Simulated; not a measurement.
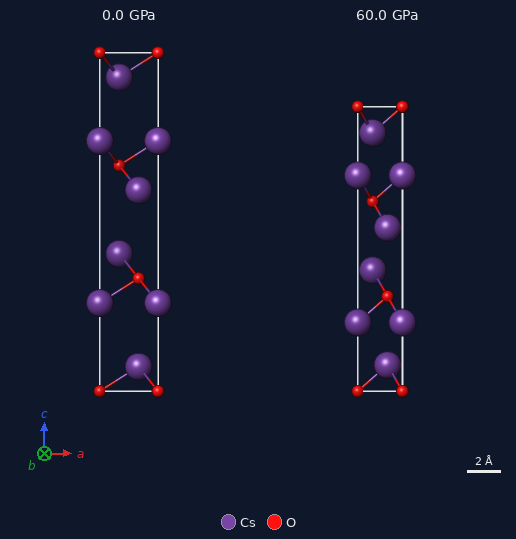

A crystal of Cs2O (set up in R-3m), relaxed (cell and atoms) at several target pressures. The picture shows the first and the last member. The picture is a ball-and-stick view of the conventional cell (3 times the calculation's cell), seen along the b axis. Lengths and directions refer to the drawn axes.

Computed with an electronic-structure code: DFT PBEsol, scalar-relativistic, plane waves, PAW. Settings: plane-wave cutoff 420 eV; k-point mesh 9 × 9 × 9; occupations gaussian; smearing width 0.02 eV; no spin polarisation; cell and atoms relaxed; force threshold 0.008 eV/Å.

```csv
pressure (GPa),volume (Å³/atom),a (Å),c (Å),band gap (eV)
0.0,33.708,4.111,20.725,0.94
3.0,?,?,?,?
8.0,24.699,3.767,18.092,2.02
15.0,22.279,3.593,17.936,1.76
30.0,19.459,3.377,17.738,1.34
60.0,16.641,3.151,17.419,0.78
```

Fill in the missing row.

Answer. Murnaghan's form V = V₀(1 + B′P/B₀)^(−1/B′), with V₀ = 33.708 Å³ from the row at zero pressure, fits the other rows with B₀ = 12.1 GPa and B′ = 4.50 (largest miss 0.110 Å³). At 3.0 GPa it gives 33.708 × (1 + 4.50 × 3.0/12.1)^(−1/4.50) = 28.537 Å³ per atom. The calculation gives 27.792 Å³/atom (a = 3.945 Å, c = 18.561 Å). The estimate is 0.745 Å³/atom too high. For the gap a parabola through the rows 0.0, 8.0, 15.0 gives 1.52 eV, and the calculation 1.78 eV (semilocal gaps, lower than measured ones as a rule). From the first member to the last: Cs–Cs 4.562 → 3.177 Å, Cs–Cs 4.111 → 3.151 Å, Cs–O 2.811 → 2.423 Å.

The whole series:

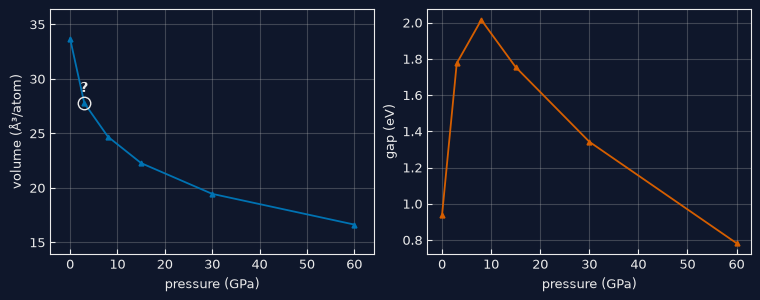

Time and hardware: 6 of the runs behind this (inputs of 3 atoms) took 18 to 44 s of wall time each (median 22 s), on one thread (processor not recorded). Of these: PBEsol cell relaxation, 44 s. Launch command: `dft run input.yaml --threads 1 --pin off --max-ram 1331MiB --backend cpu --events-out ev --progress --plain --runs-dir out`. The program was a development build.
